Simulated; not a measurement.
This input was run:

```yaml
crystal:
  lattice:
    - [4.233169, 0.0, 0.0]
    - [0.0, 4.233169, 0.0]
    - [0.0, 0.0, 2.693495]
  atoms:
    - { symbol: Si, position: [0.0, 0.0, 0.0] }
    - { symbol: Si, position: [0.5, 0.5, 0.5] }
    - { symbol: O, position: [0.806839, 0.193161, 0.5] }
    - { symbol: O, position: [0.306839, 0.306839, 0.0] }
    - { symbol: O, position: [0.193161, 0.806839, 0.5] }
    - { symbol: O, position: [0.693161, 0.693161, 0.0] }
hamiltonian:
  xc: revpbe
  pseudopotentials: { kind: paw }
kpoints:
  mp_grid: { grid: [6, 6, 10] }
scf:
  occupations: { method: fermi_dirac, width: 0.05 }
  n_extra_bands: 15
output:
  forces: true
  stress: true
  eigenvalues: true
  dos: { projected: true, de: 0.05, nscf_kmesh: { grid: [9, 9, 15] } }
```

System: rutile-type SiO2, space group P4_2/mnm (No. 136), 6 atoms in the cell.

revPBE, built-in PAW, no spin polarisation, no spin-orbit coupling, 6×6×10 k mesh in the self-consistent step, 420 eV cutoff, Fermi-Dirac smearing of 0.05 eV.

What does the calculation give for the electronic structure?

There is a gap; over the k points computed it is 5.09 eV. By projected weight, the top eV of the valence band is O p almost alone.

The density of states comes from the program's own step for it, whose mesh and broadening can differ from those of the self-consistent step. The PAW data sets were made with another functional. LDA, GGA and most meta-GGA functionals understate gaps. The cell is at 4 GPa in this functional. The usual form of SiO2 is α-quartz.

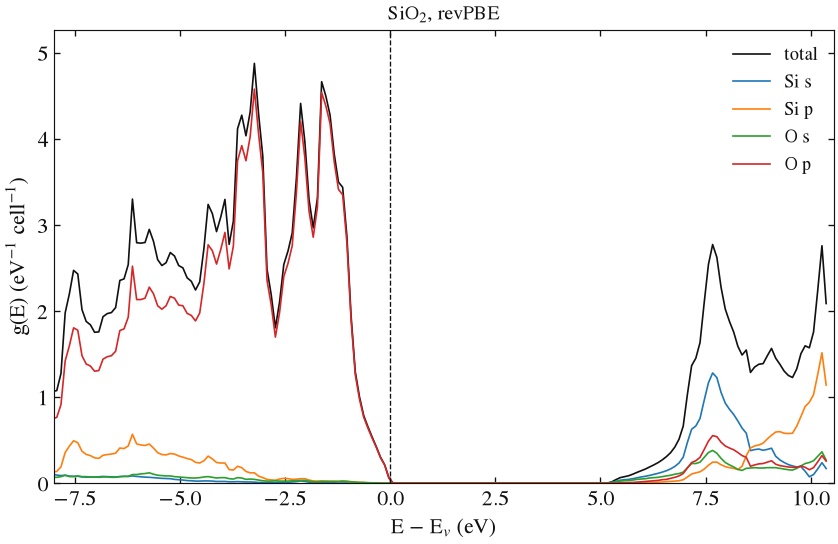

Density of states. Energies are counted from the top of the valence band. The partial curves are projected on Löwdin-orthogonalised atomic shells.

Cost: the run behind this (6 atoms in its input) took 8.3 s of wall time on 2 threads of Intel Xeon Platinum 8488C (Sapphire Rapids), with a peak memory of 0.41 GiB. Command: `dft run input.yaml --threads 2 --pin off --max-ram 5632MiB --backend cpu --events-out ev --progress --plain --runs-dir out`. The host was shared, and the program was a development build.
